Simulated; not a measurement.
Sn₁₆Se₃₁ (charge +2): geometry relaxation (part 1 of 4)

The run: geometry relaxation of Sn₁₆Se₃₁ (defect cell, 47 atoms in the cell, total charge +2). Method and program: DFT PBE, scalar-relativistic, plane waves, PAW, no spin polarisation.

The structure derives from a Materials Project entry. It belongs to a series of runs on one base structure; here: Se vacancy (site d), charge +2, atoms relaxed at the host's cell.

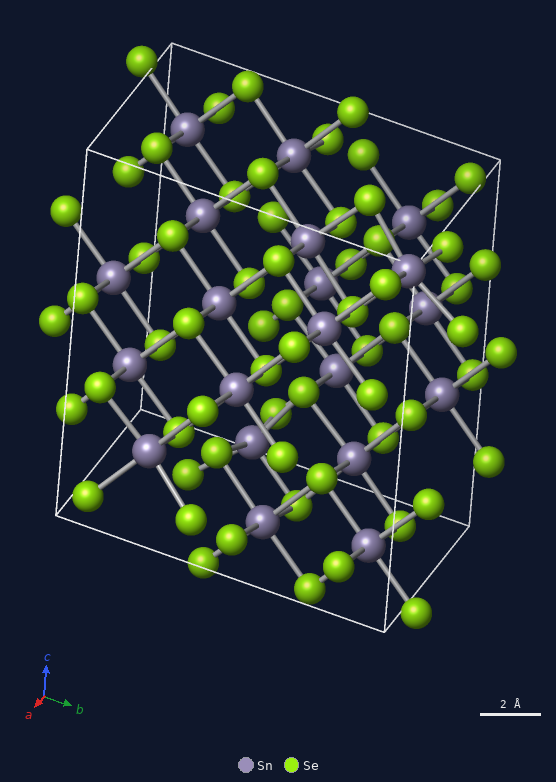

The structure as given in the input (ball-and-stick view of the cell of the calculation, seen slightly off an axis; bonded neighbours outside the cell are drawn too). An atom can appear more than once, as a periodic image.

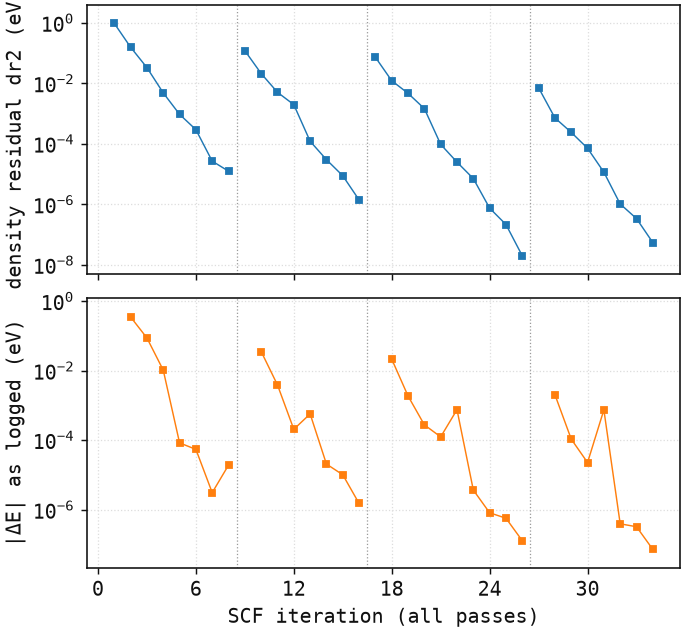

Convergence of the self-consistent field: density residual dr2 and size of the energy change against the SCF iteration. The dotted lines part the SCF passes of the relaxation: geometry steps, rejected trials and re-solves on a re-selected basis. The passes take 8, 8, 10 and 8 iterations.

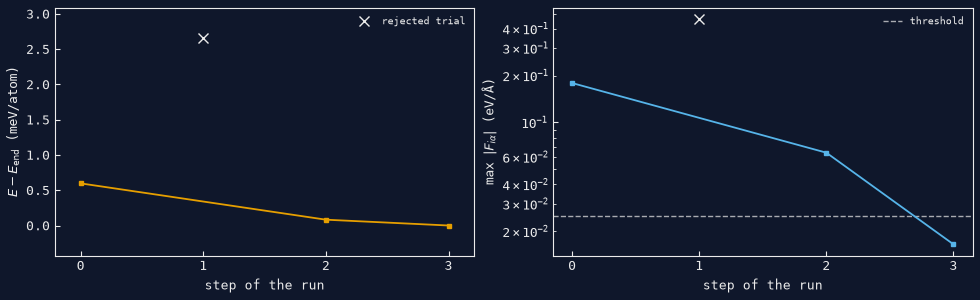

Progress of the relaxation, step by step (the first geometry is step 0 here and step 1 in the log).

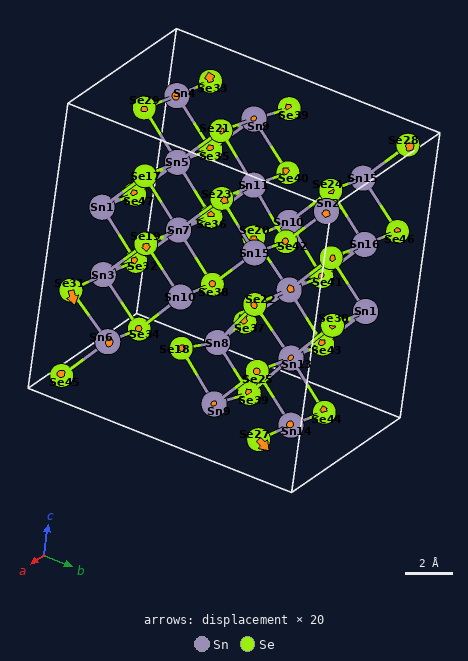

The starting structure with the displacements as orange arrows, magnified 20 times (ball-and-stick view of the cell of the calculation, seen slightly off an axis). The largest moves, 0.035 Å, are those of Se27 and Se31. By element the largest moves are Se 0.035 Å, Sn 0.017 Å. The lattice vectors keep their values. Distances before and after: Sn2–Se33 2.730 → 2.705 Å, Sn2–Se27 2.722 → 2.700 Å, Sn12–Se20 2.762 → 2.749 Å, Sn10–Se41 2.743 → 2.731 Å. The energy falls by 0.6 meV per atom in 3 geometry steps. Largest force component: 0.18 eV/Å at the start, 0.017 eV/Å at the end. The line search rejected the trial step at point 1 (counted from 0) and went back. (Atoms are counted from 1 in the order of the input.)

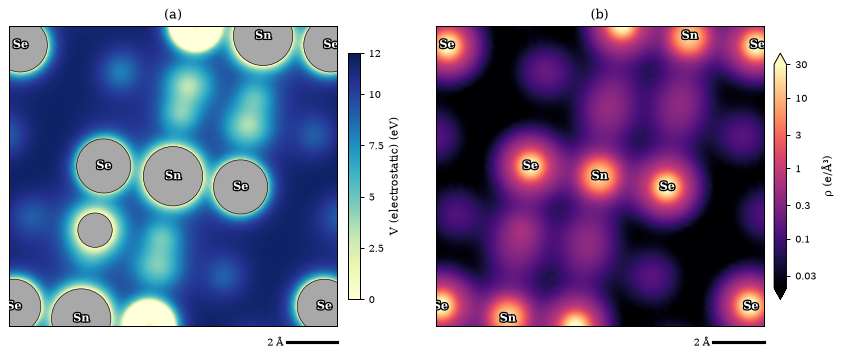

(a) electrostatic potential energy of an electron; (b) valence pseudo-density on the (001) plane of the calculation cell. Grey discs, where drawn, cover atomic cores. Atoms in the plane: Sn and Se. Sn–Se (2.73 Å): ρ at the midpoint is about 0.38 e/Å³. Sn–Se (2.73 Å): the density is about 0.39 e/Å³ at the midpoint. Sn–Se (2.80 Å): ρ at the midpoint is about 0.34 e/Å³. The density dies away to nearly zero in the voids. Outside the cores the potential energy rises away from the atoms and is highest about 2.4 Å from the nearest atoms; outside the discs it spans about 12 eV, and its zero is arbitrary. The plotted fields are those of the smooth pseudo-waves, so they aren't physical inside the PAW spheres.

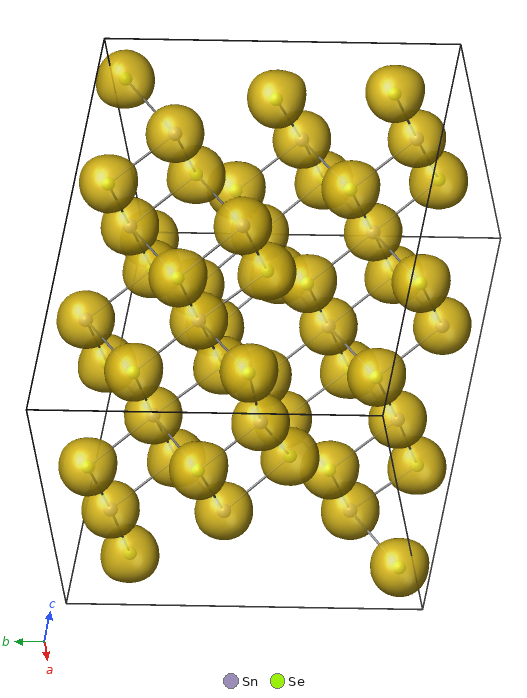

Isosurface of the valence pseudo-density at 0.6 e/Å³ (yellow), seen at an oblique angle. Sticks mark near contacts. The outline is the calculation cell. At this value the density breaks into separate islands; it holds about 75 % of the electrons treated as valence (semicore included). It is pinched off along the Sn–Se (2.59 Å), Sn–Se (2.70 Å), Sn–Se (2.74 Å) and Sn–Se (2.79 Å) contacts. On the grid the lowest density along these lines, outside the cores, is 0.47 e/Å³ (Sn–Se, 2.59 Å), 0.39 e/Å³ (Sn–Se, 2.70 Å), 0.37 e/Å³ (Sn–Se, 2.74 Å) and 0.34 e/Å³ (Sn–Se, 2.79 Å).

These pictures come from the run below.

Input:
```yaml
crystal:
  lattice:
    - [-7.7433446302, 6.7059331599, -6.9711010488]
    - [7.7433446301, 6.7059331601, 6.9711010488]
    - [7.7433446302, -6.7059331599, -6.9711010488]
  atoms:
    - { symbol: Sn, position: [0.5028364046, -0.0003743869, 0.5047381997] }
    - { symbol: Sn, position: [-0.0238609533, -0.0241842604, -0.0285575614] }
    - { symbol: Sn, position: [0.7476936156, 0.1243701406, 0.3780514482] }
    - { symbol: Sn, position: [0.2527780128, 0.1247729507, 0.8767026054] }
    - { symbol: Sn, position: [0.5028364046, 0.2480982049, 0.7532107914] }
    - { symbol: Sn, position: [-0.0238609533, 0.2546966081, 0.2503233071] }
    - { symbol: Sn, position: [0.7493555652, 0.3733012795, 0.6260542857] }
    - { symbol: Sn, position: [0.2553261616, 0.3954229884, 0.1099031732] }
    - { symbol: Sn, position: [0.5051064088, 0.5023511609, -0.0009863521] }
    - { symbol: Sn, position: [0.0008796151, 0.5024184693, 0.5042753664] }
    - { symbol: Sn, position: [0.7476936156, 0.6196421674, 0.873323475] }
    - { symbol: Sn, position: [0.2527780128, 0.6260754074, 0.3780050621] }
    - { symbol: Sn, position: [0.5051064088, 0.7560927609, 0.252755248] }
    - { symbol: Sn, position: [0.7514701401, 0.8758719226, 0.1255982175] }
    - { symbol: Sn, position: [0.0008796151, 0.7466042487, 0.7484611458] }
    - { symbol: Sn, position: [0.2545189663, 0.8751243065, 0.6293946598] }
    - { symbol: Se, position: [0.7017969374, 0.208378541, 0.7434183964] }
    - { symbol: Se, position: [0.4440565748, 0.334860765, 0.1170706506] }
    - { symbol: Se, position: [0.9481034794, 0.3323204279, 0.6154260447] }
    - { symbol: Se, position: [0.1942714538, 0.4511717651, 0.4847066012] }
    - { symbol: Se, position: [0.7018147403, 0.4589134186, 0.9937175669] }
    - { symbol: Se, position: [0.4440565748, 0.5769859241, 0.3591958097] }
    - { symbol: Se, position: [0.9481034794, 0.5826774347, 0.8657830515] }
    - { symbol: Se, position: [0.201298257, 0.7074156939, 0.7438825631] }
    - { symbol: Se, position: [0.6992241364, 0.7092114372, 0.2400126992] }
    - { symbol: Se, position: [0.4514017217, 0.8309090819, 0.6181875716] }
    - { symbol: Se, position: [0.9505481611, 0.8373137721, 0.1131917959] }
    - { symbol: Se, position: [0.1942714538, 0.9595648526, 0.9930996886] }
    - { symbol: Se, position: [0.4514017217, 0.0832141501, 0.8704926399] }
    - { symbol: Se, position: [0.7018147403, 0.9580971733, 0.4929013217] }
    - { symbol: Se, position: [0.9505481611, 0.0873563652, 0.363234389] }
    - { symbol: Se, position: [0.5505003297, 0.1653320439, 0.3877283151] }
    - { symbol: Se, position: [0.0536829469, 0.1682667623, 0.8909037462] }
    - { symbol: Se, position: [0.7899608508, 0.2956654619, 0.2607374638] }
    - { symbol: Se, position: [0.3046871805, 0.2919815959, 0.7626756388] }
    - { symbol: Se, position: [0.5505003297, 0.4127720146, 0.6351682858] }
    - { symbol: Se, position: [0.0536829469, 0.4127792008, 0.1354161847] }
    - { symbol: Se, position: [0.8010582209, 0.5404770619, 0.510581159] }
    - { symbol: Se, position: [0.3058386899, 0.5536355186, 0.0022031712] }
    - { symbol: Se, position: [0.5549995579, 0.6690858439, 0.88439761] }
    - { symbol: Se, position: [0.0549012746, 0.6670962716, 0.3884505372] }
    - { symbol: Se, position: [0.7899608508, 0.779223387, 0.744295389] }
    - { symbol: Se, position: [0.3046871805, 0.7920115417, 0.2627055846] }
    - { symbol: Se, position: [0.5549995579, 0.9206019479, 0.135913714] }
    - { symbol: Se, position: [0.8092624971, 0.0471303405, 0.0121321566] }
    - { symbol: Se, position: [0.0549012746, 0.9164507373, 0.637805003] }
    - { symbol: Se, position: [0.3044250713, 0.0404821657, 0.5139429057] }
  host:
    lattice:
      - [3.8716723151, 0.0, 0.0]
      - [-1.9358361576, 3.35296658, 0.0]
      - [0.0, 0.0, 6.9711010488]
    atoms:
      - { symbol: Sn, position: [0.0, 0.0, 0.0] }
      - { symbol: Se, position: [0.6666666667, 0.3333333333, 0.7712614531] }
      - { symbol: Se, position: [0.3333333333, 0.6666666667, 0.2287385469] }
total_charge: 2
basis:
  ecutwfc: 420
  xc_grid: 2
kpoints:
  mp_grid: { grid: [2, 2, 2], shift: [0.5, 0.5, 0.5] }
hamiltonian:
  xc: pbe
scf:
  occupations: { method: gaussian, width: 0.01 }
output:
  forces: true
  stress: false
  eigenvalues: true
  charged_corrections:
    defect_position: [0.19770261, 0.20833333, 0.23936927]
    epsilon: [[20.9559, 0.0, 0.0], [0.0, 20.9559, 0.0], [0.0, 0.0, 5.144]]
  write_density: true
  write_potential: true
  elf: true
  volumetric_format: npy
relax:
  adjacent_minimum: "off"
  f_tol: 0.025
  max_steps: 45
```

Command:
```bash
dft run input.yaml --threads 4 --pin off --max-ram 10240MiB --backend cpu --events-out ev --progress --plain --runs-dir out
```

Output:
```
Engine: dft, x86_64-unknown-linux-gnu
Pseudopotentials: kind: paw
Pseudopotential: Sn, paw, valence charge 14, recommended cutoff 420 eV (normal), Sn.paw
Pseudopotential: Se, paw, valence charge 16, recommended cutoff 420 eV (normal), Se.paw
Functional definition: PBE
  parameter kappa = 0.804
  parameter beta = 0.06672455060314922
  exchange = pbe_x(kappa = kappa, mu = beta*pi^2/3)
  correlation = pbe_c(beta = beta)
Crystal: 47 atoms, lattice volume = 1447.935 Å³
Basis set: ecut = 420 eV, 28301 PW (Γ), exchange–correlation on 180×180×180 points (8 copies of the dense FFT grid, shifted against one another)
Bands: 431, of which v1, the nominal top of the filled ones, is band 359 counted from 1 (358 counted from 0)
Symmetry: 2 space group operations
Space group: Cm (ITA 8), of the structure as read, at distance tolerance 1.1e-4 Å
k-points: 4 of 8 (time reversal used)
Non-local potential: Sn, projectors of the file, l = 0: 2, l = 1: 2, l = 2: 2, l = 3: 2
Non-local potential: Se, projectors of the file, l = 0: 2, l = 1: 2, l = 2: 3, l = 3: 1
PAW form: soft (Blöchl's): semilocal exchange-correlation on the pseudo side does not see the compensation charge
PAW one-centre angular grid: Sn, 590 points (default); XC on 64 Gauss nodes
PAW one-centre angular grid: Se, 590 points (default); XC on 64 Gauss nodes
Initial density: superposition of atomic densities (neutral atoms scaled as one to the charged cell's electrons: chi_scale 0, normalization atom), corrected by the library's trained network
Initial wavefunctions: pseudopotential atomic-orbital guess
Functional: x = pbe(κ = 0.804, μ = 0.2195149727645171), c = pbe(β = 0.06672455060314922)
SCF iter   1: F=—  HF=-265957.709526 eV  |F-HF|=—  |Δ(HF+E_count)|=         —  Δρ=7.50e-3  dr2=9.51e-1  ethr=1.77e-3  ⟨swp⟩=5.8  Hψ=6226  notcnv=0  defer=58
preconditioner: auto → Resta (q_TF=auto, 2.427 Å⁻¹)  ε∞=2.6  [insulator: Δε(μ)=0.759 eV  Ē_g=15.790 eV  σ=0.010 eV  W_gap=1.00  n_scr=340 (ndim 8)  ℏωp=19.7 eV  f_vac=0.199  D(μ)=0.00/eV (n_scr^D=0)  ε∞_Penn≈2.6]
SCF iter   2: F=—  HF=-265957.361191 eV  |F-HF|=—  |Δ(HF+E_count)|=   3.48e-1  Δρ=3.39e-3  dr2=1.55e-1  ethr=1.32e-4  ⟨swp⟩=2.0  Hψ=2820  notcnv=0  defer=268
SCF iter   3: F=—  HF=-265957.274401 eV  |F-HF|=—  |Δ(HF+E_count)|=   8.68e-2  Δρ=1.22e-3  dr2=3.28e-2  ethr=2.16e-5  ⟨swp⟩=3.0  Hψ=2746  notcnv=0  defer=268
SCF iter   4: F=—  HF=-265957.264095 eV  |F-HF|=—  |Δ(HF+E_count)|=   1.03e-2  Δρ=3.85e-4  dr2=4.79e-3  ethr=4.56e-6  ⟨swp⟩=3.0  Hψ=2626  notcnv=0  defer=268
SCF iter   5: F=—  HF=-265957.264178 eV  |F-HF|=—  |Δ(HF+E_count)|=   8.33e-5  Δρ=1.63e-4  dr2=9.38e-4  ethr=6.67e-7  ⟨swp⟩=2.0  Hψ=3152  notcnv=0  defer=268
SCF iter   6: F=—  HF=-265957.264232 eV  |F-HF|=—  |Δ(HF+E_count)|=   5.43e-5  Δρ=7.74e-5  dr2=2.92e-4  ethr=1.31e-7  ⟨swp⟩=2.0  Hψ=2892  notcnv=0  defer=268
SCF iter   7: F=—  HF=-265957.264235 eV  |F-HF|=—  |Δ(HF+E_count)|=   3.09e-6  Δρ=3.02e-5  dr2=2.66e-5  ethr=4.07e-8  ⟨swp⟩=2.0  Hψ=1764  notcnv=0  defer=268
SCF iter   8: F=-265957.264251 eV  HF=-265957.264255 eV  |F-HF|=3.89e-6  |Δ(HF+E_count)|=   1.91e-5  Δρ=1.54e-5  dr2=1.24e-5  ethr=2.18e-9  ⟨swp⟩=17.2  Hψ=18668  notcnv=0
SCF 1 converged in 8 iterations: F = -265957.264251 eV  dr2 = 1.24e-5
  greatest PAW one-centre occupation: 1.000 electrons in one spin orbital (limit 2), on the Se atom at site 33 (counted from 0), in its partial waves of l = 2
relax step   1: F+E_penalty+E_count = -265957.26425064 eV  Δ(F+E_penalty+E_count) = +0.000e0 eV  max|allowed force component| = 1.790e-1 eV/Å  Δτ_max = 0.0000 Å  (8 SCF iters, dr2 threshold 1.56e-5 eV, accepted)
Initial density: handed on by an earlier stage of this run
Initial wavefunctions: those handed on with the density
iter 1 solved again at ethr=1.67e-5 eV; its pass at ethr=3.10e-3 eV (dr2=1.20e-1 eV) is discarded
SCF iter   1: F=—  HF=-265957.205864 eV  |F-HF|=—  |Δ(HF+E_count)|=         —  Δρ=3.29e-3  dr2=1.19e-1  ethr=1.67e-5  ⟨swp⟩=2.0  Hψ=5364  notcnv=0  defer=265
preconditioner: auto → Resta (q_TF=auto, 2.427 Å⁻¹)  ε∞=2.6  [insulator: Δε(μ)=0.802 eV  Ē_g=15.771 eV  σ=0.010 eV  W_gap=1.00  n_scr=340 (ndim 8)  ℏωp=19.7 eV  f_vac=0.214  D(μ)=0.00/eV (n_scr^D=0)  ε∞_Penn≈2.6]
SCF iter   2: F=—  HF=-265957.170573 eV  |F-HF|=—  |Δ(HF+E_count)|=   3.53e-2  Δρ=1.45e-3  dr2=2.09e-2  ethr=1.66e-5  ⟨swp⟩=3.2  Hψ=2792  notcnv=0  defer=265
SCF iter   3: F=—  HF=-265957.166708 eV  |F-HF|=—  |Δ(HF+E_count)|=   3.86e-3  Δρ=4.31e-4  dr2=5.01e-3  ethr=2.91e-6  ⟨swp⟩=2.8  Hψ=2900  notcnv=0  defer=265
SCF iter   4: F=—  HF=-265957.166503 eV  |F-HF|=—  |Δ(HF+E_count)|=   2.05e-4  Δρ=2.11e-4  dr2=1.96e-3  ethr=6.97e-7  ⟨swp⟩=2.8  Hψ=2918  notcnv=0  defer=265
SCF iter   5: F=—  HF=-265957.167071 eV  |F-HF|=—  |Δ(HF+E_count)|=   5.68e-4  Δρ=7.29e-5  dr2=1.21e-4  ethr=2.73e-7  ⟨swp⟩=2.0  Hψ=1855  notcnv=0  defer=265
SCF iter   6: F=—  HF=-265957.167091 eV  |F-HF|=—  |Δ(HF+E_count)|=   2.05e-5  Δρ=3.25e-5  dr2=2.98e-5  ethr=1.69e-8  ⟨swp⟩=2.0  Hψ=2851  notcnv=0  defer=265
SCF iter   7: F=—  HF=-265957.167101 eV  |F-HF|=—  |Δ(HF+E_count)|=   1.01e-5  Δρ=1.36e-5  dr2=8.75e-6  ethr=4.15e-9  ⟨swp⟩=2.0  Hψ=2581  notcnv=0  defer=265
SCF iter   8: F=-265957.167103 eV  HF=-265957.167103 eV  |F-HF|=1.61e-7  |Δ(HF+E_count)|=   1.51e-6  Δρ=6.17e-6  dr2=1.39e-6  ethr=2.79e-10  ⟨swp⟩=14.0  Hψ=14623  notcnv=0
SCF 2 converged in 8 iterations: F = -265957.167103 eV  dr2 = 1.39e-6
  greatest PAW one-centre occupation: 1.000 electrons in one spin orbital (limit 2), on the Se atom at site 38 (counted from 0), in its partial waves of l = 2
relax step   2: F+E_penalty+E_count = -265957.16710290 eV  Δ(F+E_penalty+E_count) = +9.715e-2 eV  max|allowed force component| = 4.629e-1 eV/Å  Δτ_max = 0.1216 Å  (8 SCF iters, dr2 threshold 2.00e-6 eV, rejected (line search))
SCF iter   1: F=—  HF=-265957.311329 eV  |F-HF|=—  |Δ(HF+E_count)|=         —  Δρ=2.56e-3  dr2=7.21e-2  ethr=1.01e-4  ⟨swp⟩=5.0  Hψ=3311  notcnv=0  defer=265
preconditioner: auto → Resta (q_TF=auto, 2.427 Å⁻¹)  ε∞=2.6  [insulator: Δε(μ)=0.741 eV  Ē_g=15.724 eV  σ=0.010 eV  W_gap=1.00  n_scr=340 (ndim 8)  ℏωp=19.7 eV  f_vac=0.207  D(μ)=0.00/eV (n_scr^D=0)  ε∞_Penn≈2.6]
SCF iter   2: F=—  HF=-265957.289952 eV  |F-HF|=—  |Δ(HF+E_count)|=   2.14e-2  Δρ=1.11e-3  dr2=1.21e-2  ethr=1.00e-5  ⟨swp⟩=2.0  Hψ=3383  notcnv=0  defer=265
SCF iter   3: F=—  HF=-265957.288089 eV  |F-HF|=—  |Δ(HF+E_count)|=   1.86e-3  Δρ=3.86e-4  dr2=4.64e-3  ethr=1.68e-6  ⟨swp⟩=2.8  Hψ=2925  notcnv=0  defer=265
SCF iter   4: F=—  HF=-265957.287814 eV  |F-HF|=—  |Δ(HF+E_count)|=   2.75e-4  Δρ=1.84e-4  dr2=1.45e-3  ethr=6.46e-7  ⟨swp⟩=2.0  Hψ=1814  notcnv=0  defer=265
SCF iter   5: F=—  HF=-265957.287690 eV  |F-HF|=—  |Δ(HF+E_count)|=   1.24e-4  Δρ=6.34e-5  dr2=9.54e-5  ethr=2.02e-7  ⟨swp⟩=2.0  Hψ=1794  notcnv=0  defer=265
SCF iter   6: F=—  HF=-265957.288442 eV  |F-HF|=—  |Δ(HF+E_count)|=   7.52e-4  Δρ=2.68e-5  dr2=2.47e-5  ethr=1.33e-8  ⟨swp⟩=2.0  Hψ=2879  notcnv=0  defer=265
SCF iter   7: F=—  HF=-265957.288446 eV  |F-HF|=—  |Δ(HF+E_count)|=   3.67e-6  Δρ=1.19e-5  dr2=7.06e-6  ethr=3.43e-9  ⟨swp⟩=2.0  Hψ=1834  notcnv=0  defer=265
SCF iter   8: F=—  HF=-265957.288447 eV  |F-HF|=—  |Δ(HF+E_count)|=   8.14e-7  Δρ=4.94e-6  dr2=7.44e-7  ethr=9.84e-10  ⟨swp⟩=2.0  Hψ=1784  notcnv=0  defer=265
SCF iter   9: F=—  HF=-265957.288447 eV  |F-HF|=—  |Δ(HF+E_count)|=   5.68e-7  Δρ=2.56e-6  dr2=2.14e-7  ethr=1.04e-10  ⟨swp⟩=2.0  Hψ=2887  notcnv=0  defer=265
SCF iter  10: F=-265957.288447 eV  HF=-265957.288447 eV  |F-HF|=1.21e-8  |Δ(HF+E_count)|=   1.28e-7  Δρ=8.48e-7  dr2=1.98e-8  ethr=1.39e-11  ⟨swp⟩=15.2  Hψ=11725  notcnv=0
SCF 3 converged in 10 iterations: F = -265957.288447 eV  dr2 = 1.98e-8
relax step   3: F+E_penalty+E_count = -265957.28844747 eV  Δ(F+E_penalty+E_count) = -2.420e-2 eV  max|allowed force component| = 6.392e-2 eV/Å  Δτ_max = 0.0387 Å  (10 SCF iters, accepted)
```

Timing: the PBE relaxation behind this (47 atoms in its input) took 6.8 min of wall time on 4 threads of Intel Xeon Platinum 8488C (Sapphire Rapids), with a peak memory of 6.3 GiB. The machine was shared, and the program was a development build.
